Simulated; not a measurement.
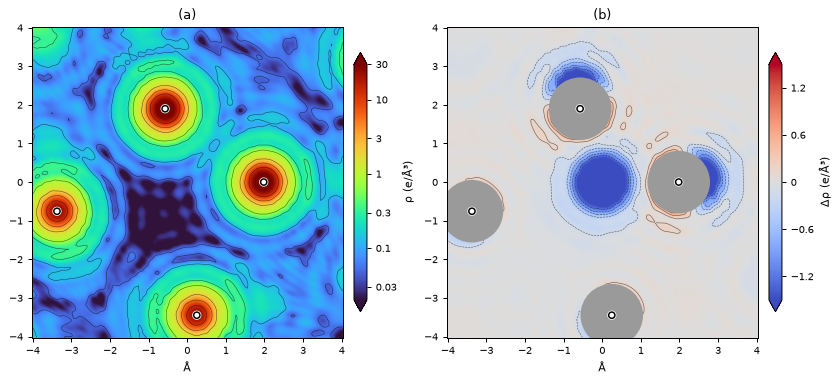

A point defect in Ge, in a 48-site supercell (relaxed): (a) valence pseudo-density and (b) its difference from the perfect crystal, on a plane through the defect site (centre) and two of its neighbours; periodic copies of the defect may show near the edges. Circles mark nuclei; grey discs cover the cores in (b).

Host space group P4_32_12; k mesh 2×2×2, Gaussian smearing of 0.05 eV; spin-polarised. The defect started at one place with small seeded moments; other sites and spin states weren't tried.

Method: DFT PBE, scalar-relativistic, plane waves, PAW.

> Which defect is it: a germanium vacancy, interstitial Li or interstitial H?

A germanium vacancy: the site holds no atom, and the density that its bonds or shells gave is missing. Counted by group (filled d shells left out), the cell holds 4 valence electrons fewer than the perfect one, and no moment.

Run times: 4.8 min (neutral defect) and 27 s (perfect supercell), on 8 threads of Arm Neoverse V1 (shared host).
